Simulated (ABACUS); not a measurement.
**Run report: Ge, geometry relaxation (part 1 of 2)**

The run: geometry relaxation of Ge (I4₁/amd, 2 atoms in the cell). Method and program: Kohn-Sham DFT of a periodic cell, RPBE, PseudoDojo NC SR 0.5 PBE standard, no spin polarisation (ABACUS 3.10.1).

The structure derives from a Materials Project entry.

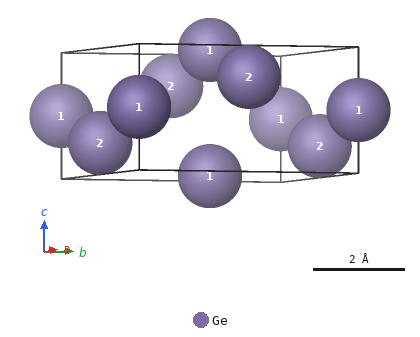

The input geometry (spheres-only view of the cell 2 times as large as that of the calculation, set on its symmetry axes, seen at an oblique angle; atoms are numbered from 1 in the order of the input).

## Results in brief

- outcome: converged
- space group (tolerance 0.01 Å): I4₁/amd (141)
- electrons treated: 28
- free energy: −4863.9884 eV
- Fermi energy: 11.340 eV
- gap on the k-point mesh: none (metallic)
- pressure: −0.02 GPa
- final volume: 39.91 Å³
- largest force (length of the vector) at the end: under 0.001 eV/Å
- final cell: a = 3.990 Å, b = 3.990 Å, c = 3.990 Å, α = 97.49°, β = 97.49°, γ = 137.66°
- hardware: 4 threads of AMD EPYC (Zen 5), 16 GiB of memory available, shared host

## Input
```python
"""Relaxation by an ASE optimiser with ABACUS as a small file-based calculator."""
import re
import subprocess
import numpy as np
from ase.calculators.calculator import Calculator, all_changes
from ase.filters import FrechetCellFilter
from ase.io import read
from ase.optimize import BFGS
from ase.stress import full_3x3_to_voigt_6_stress
from ase.units import Bohr, GPa

atoms = read("POSCAR")
atoms = atoms[(-atoms.numbers).argsort(kind="stable")]  # ABACUS lists atoms element by element
pseudo = {'Ge': 'Ge.upf'}
orbital = {}
magmoms = None
kmesh = [9, 9, 9]
params = {
    'suffix': 'Ge',
    'calculation': 'scf',
    'basis_type': 'pw',
    'pseudo_dir': './',
    'symmetry': 1,
    'dft_functional': 'GGA_X_RPBE+GGA_C_PBE',
    'ecutwfc': 79,
    'pseudo_rcut': 10,
    'nspin': 1,
    'nbands': 18,
    'ks_solver': 'dav',
    'smearing_method': 'fd',
    'smearing_sigma': 0.00367493,
    'scf_thr': 1e-08,
    'scf_nmax': 100,
    'mixing_type': 'broyden',
    'mixing_beta': 0.7,
    'cal_force': 1,
    'cal_stress': 1,
    'kpar': 4,
}


def write_input(atoms):
    symbols = atoms.get_chemical_symbols()
    elements = list(dict.fromkeys(symbols))
    lines = ["ATOMIC_SPECIES"] + [f"{e} {atoms.get_masses()[symbols.index(e)]:.4f} {pseudo[e]}" for e in elements]
    if orbital:
        lines += ["", "NUMERICAL_ORBITAL"] + [orbital[e] for e in elements]
    lines += ["", "LATTICE_CONSTANT", f"{1 / Bohr:.10f}", "", "LATTICE_VECTORS"]
    lines += [" ".join(f"{x:.10f}" for x in v) for v in atoms.cell]
    lines += ["", "ATOMIC_POSITIONS", "Direct"]
    for e in elements:
        lines += ["", e, "0.0", str(symbols.count(e))]
        for i, p in enumerate(atoms.get_scaled_positions(wrap=False)):
            if symbols[i] == e:
                mag = "" if magmoms is None else " mag " + " ".join(str(x) for x in (magmoms[i] if isinstance(magmoms[i], list) else [magmoms[i]]))
                lines.append(" ".join(f"{x:.10f}" for x in p) + " 1 1 1" + mag)
    open("STRU", "w").write("\n".join(lines) + "\n")
    open("KPT", "w").write("K_POINTS\n0\nGamma\n%d %d %d 0 0 0\n" % tuple(kmesh))
    open("INPUT", "w").write("INPUT_PARAMETERS\n" + "".join(f"{k:<20s}{v}\n" for k, v in params.items()))


class Abacus(Calculator):
    implemented_properties = ["energy", "free_energy", "forces", "stress"]

    def calculate(self, atoms=None, properties=("energy",), system_changes=all_changes):
        super().calculate(atoms, properties, system_changes)
        write_input(self.atoms)
        subprocess.run(['mpirun', '-np', '4', 'abacus'], check=True)
        log = open("OUT.Ge/running_scf.log").read()
        if "charge density convergence is achieved" not in log:
            raise RuntimeError("SCF not converged")
        rows = lambda title, n: np.array([l.split()[-3:] for l in log.split(title)[-1].split("\n")[2:2 + n]], float)
        energy = float(re.findall(r"FINAL_ETOT_IS (\S+)", log)[-1])
        stress = -rows("TOTAL-STRESS", 3) / 10 * GPa  # ABACUS prints kbar, compression positive
        self.results = dict(energy=energy, free_energy=energy, forces=rows("TOTAL-FORCE", len(self.atoms)), stress=full_3x3_to_voigt_6_stress(stress))


atoms.calc = Abacus()
opt = BFGS(FrechetCellFilter(atoms), logfile="opt.log", trajectory="relax.traj")
print("optimiser converged:", opt.run(fmax=0.01, steps=60))
```

## File POSCAR
```
Ge
1.0
   -2.5744897190      2.5744897190      1.3974126432
    2.5744897190     -2.5744897190      1.3974126432
    2.5744897190      2.5744897190     -1.3974126432
Ge
2
Direct
    0.5000000000      0.5000000000      0.0000000000
    0.2500000000      0.7500000000      0.5000000000
```

## File INPUT
```
INPUT_PARAMETERS
suffix              Ge
calculation         scf
basis_type          pw
pseudo_dir          ./
symmetry            1
dft_functional      GGA_X_RPBE+GGA_C_PBE
ecutwfc             79
pseudo_rcut         10
nspin               1
nbands              18
ks_solver           dav
smearing_method     fd
smearing_sigma      0.00367493
scf_thr             1e-08
scf_nmax            100
mixing_type         broyden
mixing_beta         0.7
cal_force           1
cal_stress          1
kpar                4
```

## File STRU
```
ATOMIC_SPECIES
Ge 72.6300 Ge.upf

LATTICE_CONSTANT
1.8897261258

LATTICE_VECTORS
-2.6312566569 2.6312566569 1.4410473324
2.6312566569 -2.6312566569 1.4410473324
2.6312566569 2.6312566569 -1.4410473324

ATOMIC_POSITIONS
Direct

Ge
0.0
2
0.5000000000 0.5000000000 0.0000000000 1 1 1
0.2500000000 0.7500000000 0.5000000000 1 1 1
```

## File KPT
```
K_POINTS
0
Gamma
9 9 9 0 0 0
```

Command:
```bash
OMP_NUM_THREADS=1 python run_abacus.py > log
```

## Output
```
ABACUS v3.10.1

               Atomic-orbital Based Ab-initio Computation at UStc

 ------------------------------------------------------------------------------------

 READING GENERAL INFORMATION
                           global_out_dir = OUT.Ge/
                           global_in_card = INPUT
                               pseudo_dir = ./
                              orbital_dir =
                                    DSIZE = 4
                                    GSIZE = 1

 READING UNITCELL INFORMATION
                                    ntype = 1
                  lattice constant (Bohr) = 1.88973
              lattice constant (Angstrom) = 1

 READING ATOM TYPE 1
                               atom label = Ge
                      L=0, number of zeta = 1
                      L=1, number of zeta = 1
                      L=2, number of zeta = 1
             number of atom for this type = 2

                        TOTAL ATOM NUMBER = 2
DIRECT COORDINATES
    atom                   x                   y                   z     mag                  vx                  vy                  vz
taud_Ge1            0.5000000000        0.5000000000        0.0000000000  0.0000        0.0000000000        0.0000000000        0.0000000000
taud_Ge2            0.2500000000        0.7500000000        0.5000000000  0.0000        0.0000000000        0.0000000000        0.0000000000

                          Volume (Bohr^3) = 269.315
                             Volume (A^3) = 39.9084

 Lattice vectors: (Cartesian coordinate: in unit of a_0)
             -2.63126            +2.63126            +1.44105
             +2.63126            -2.63126            +1.44105
             +2.63126            +2.63126            -1.44105
 Reciprocal vectors: (Cartesian coordinate: in unit of 2 pi/a_0)
                   +0           +0.190023            +0.34697
            +0.190023                  +0            +0.34697
            +0.190023           +0.190023                  +0
 The esolver type has been set to : ksdft_pw

                PAO radial cut off (Bohr) = 10

 Read in pseudopotential file is Ge.upf
                     pseudopotential type = NC
          exchange-correlation functional = PBE
                 nonlocal core correction = 1
                        valence electrons = 14
                                     lmax = 2
                           number of zeta = 3
                     number of projectors = 6
                           L of projector = 0
                           L of projector = 0
                           L of projector = 1
                           L of projector = 1
                           L of projector = 2
                           L of projector = 2
 XC functional updated to : GGA_X_RPBE+GGA_C_PBE
          exchange-correlation functional = GGA_X_RPBE+GGA_C_PBE
     initial pseudo atomic orbital number = 18

 SETUP THE ELECTRONS NUMBER
            electron number of element Ge = 14
      total electron number of element Ge = 28
            AUTOSET number of electrons:  = 28
                           occupied bands = 14
                                   NBANDS = 18
                                   NLOCAL = 18

%%%%%%%%%%%%%%%%%%%%%%%%%%%%%%%%%%%%%%%%%%%%%%%%%%%%%%%%%%%%%%%%%%%%%%%%%%%%%%%%%%%%%%%%%%%%%%%%%%%%%%%%%%
 Warning: the number of valence electrons in pseudopotential > 4 for Ge: [Ar] 3d10 4s2 4p2
 Pseudopotentials with additional electrons can yield (more) accurate outcomes, but may be less efficient.
 If you're confident that your chosen pseudopotential is appropriate, you can safely ignore this warning.
%%%%%%%%%%%%%%%%%%%%%%%%%%%%%%%%%%%%%%%%%%%%%%%%%%%%%%%%%%%%%%%%%%%%%%%%%%%%%%%%%%%%%%%%%%%%%%%%%%%%%%%%%%

 SETUP THE PLANE WAVE BASIS
 energy cutoff for charge/potential (unit:Ry) = 316
            fft grid for charge/potential = [ 45, 45, 45 ]
                        fft grid division = [ 1, 1, 1 ]
        big fft grid for charge/potential = [ 45, 45, 45 ]
                                     nbxx = 91125
                                     nrxx = 91125

 SETUP PLANE WAVES FOR CHARGE/POTENTIAL
                    number of plane waves = 25563
                         number of sticks = 977

 PARALLEL PW FOR CHARGE/POTENTIAL
     PROC   COLUMNS(POT)             PW
        1            977          25563
 --------------- sum -------------------
        1            977          25563
                            number of |g| = 1490
                                  max |g| = 28.5767
                                  min |g| = 0

----------- Double Check Mixing Parameters Begin ------------
mixing_type: broyden
mixing_beta: 0.7
mixing_gg0: 1
mixing_gg0_min: 0.1
mixing_ndim: 8
----------- Double Check Mixing Parameters End ------------

 LATTICE VECTORS: (CARTESIAN COORDINATE: IN UNIT OF A0)
             -2.63126            +2.63126            +1.44105
             +2.63126            -2.63126            +1.44105
             +2.63126            +2.63126            -1.44105
                       right hand lattice = 1
                                   NORM_A = 3.99044
                                   NORM_B = 3.99044
                                   NORM_C = 3.99044
                           ALPHA (DEGREE) = 97.4933
                           BETA  (DEGREE) = 97.4933
                           GAMMA (DEGREE) = 137.661

 The lattice vectors have been changed (STRU_SIMPLE.cif)

(for optimal symmetric configuration:)
                             BRAVAIS TYPE = 6
                     BRAVAIS LATTICE NAME = 06. Tetrogonal I (body-centered)
                                    ibrav = 6
                                    IBRAV = 6
                                  BRAVAIS = BODY CENTERED TETROGONAL CELL
                       LATTICE CONSTANT A = 5.26251
                                C/A RATIO = 0.547665
Original cell was already a primitive cell.
                        ROTATION MATRICES = 16
              PURE POINT GROUP OPERATIONS = 8
                   SPACE GROUP OPERATIONS = 16
                                       C2 = 3
                                       C3 = 0
                                       C4 = 0
                                       C6 = 0
                                       S1 = 2
                                       S3 = 0
                                       S4 = 2
                                       S6 = 0
                              POINT GROUP = D_2d
               POINT GROUP IN SPACE GROUP = D_4h

 SETUP K-POINTS
                                    nspin = 1
                   Input type of k points = Monkhorst-Pack(Gamma)
                                   nkstot = 729
                       right hand lattice = 1
(for reciprocal lattice: )
                             BRAVAIS TYPE = 6
                     BRAVAIS LATTICE NAME = 06. Tetrogonal I (body-centered)
                                    ibrav = 6
                       right hand lattice = 1
(for k-lattice: )
                             BRAVAIS TYPE = 6
                     BRAVAIS LATTICE NAME = 06. Tetrogonal I (body-centered)
                                    ibrav = 6
                       right hand lattice = 1
                        ROTATION MATRICES = 16
                               nkstot_ibz = 75
K-POINTS REDUCTION ACCORDING TO SYMMETRY
     IBZ    DIRECT_X    DIRECT_Y    DIRECT_Z  WEIGHT  ibz2bz
       1  0.00000000  0.00000000  0.00000000  0.0014       0
       2 -0.11111111  0.00000000  0.11111111  0.0110       1
       3 -0.22222222  0.00000000  0.22222222  0.0110       2
       4 -0.33333333  0.00000000  0.33333333  0.0110       3
       5 -0.44444444  0.00000000  0.44444444  0.0110       4
       6  0.11111111  0.11111111 -0.22222222  0.0110      10
       7 -0.11111111 -0.22222222  0.33333333  0.0219      11
       8 -0.11111111 -0.33333333  0.44444444  0.0219      12
       9  0.44444444  0.11111111  0.44444444  0.0219      13
      10 -0.11111111  0.44444444 -0.33333333  0.0219      14
      11 -0.33333333  0.11111111  0.22222222  0.0219      15
      12 -0.22222222  0.11111111  0.11111111  0.0219      16
      13 -0.11111111  0.11111111  0.00000000  0.0055      17
      14 -0.22222222 -0.22222222  0.44444444  0.0110      20
      15  0.33333333  0.22222222  0.44444444  0.0219      21
      16  0.44444444  0.22222222  0.33333333  0.0219      22
      17 -0.22222222  0.44444444 -0.22222222  0.0219      23
      18 -0.22222222  0.33333333 -0.11111111  0.0219      24
      19 -0.22222222  0.22222222  0.00000000  0.0055      25
      20  0.33333333  0.33333333  0.33333333  0.0110      30
      21  0.44444444  0.33333333  0.22222222  0.0219      31
      22 -0.44444444  0.33333333  0.11111111  0.0219      32
      23 -0.33333333  0.33333333  0.00000000  0.0055      33
      24  0.44444444  0.44444444  0.11111111  0.0110      40
      25 -0.44444444  0.44444444  0.00000000  0.0055      41
      26 -0.11111111 -0.11111111  0.33333333  0.0110      91
      27 -0.11111111 -0.22222222  0.44444444  0.0219      92
      28  0.44444444  0.11111111  0.33333333  0.0219      93
      29 -0.11111111  0.11111111  0.11111111  0.0055      98
      30  0.22222222  0.22222222  0.44444444  0.0110     101
[... 45 further k points ...]

                               nkstot now = 75
[... K-POINTS DIRECT COORDINATES: 75 rows ...]

           k-point number in this process = 19
       minimum distributed K point number = 18
[... stars of the k points ...]

[... K-POINTS CARTESIAN COORDINATES: 19 rows ...]

[... K-POINTS DIRECT COORDINATES: 19 rows ...]

 SETUP PLANE WAVES FOR WAVE FUNCTIONS
     energy cutoff for wavefunc (unit:Ry) = 79
              fft grid for wave functions = [ 45, 45, 45 ]
                    number of plane waves = 4321
                         number of sticks = 291

 PARALLEL PW FOR WAVE FUNCTIONS
     PROC   COLUMNS(POT)             PW
        1            291           4321
 --------------- sum -------------------
        1            291           4321

 SETUP NONLOCAL PSEUDOPOTENTIALS IN PLANE WAVE BASIS
 Ge non-local projectors:
 projector 1 L=0
 projector 2 L=0
 projector 3 L=1
 projector 4 L=1
 projector 5 L=2
 projector 6 L=2
      TOTAL NUMBER OF NONLOCAL PROJECTORS = 36

 Init Non-Local PseudoPotential table :
 Init Non-Local-Pseudopotential done.

                                     npwx = 3204

 Make real space PAO into reciprocal space.
       max mesh points in Pseudopotential = 1001
     dq(describe PAO in reciprocal space) = 0.01
                                    max q = 1071

 number of pseudo atomic orbitals for Ge is 3
WARNING: norm of atomic wavefunction # 3 of atomic type Ge is 0.999795, renormalized

 -------------------------------------------
 SELF-CONSISTENT
 -------------------------------------------
                                 init_chg = atomic
```
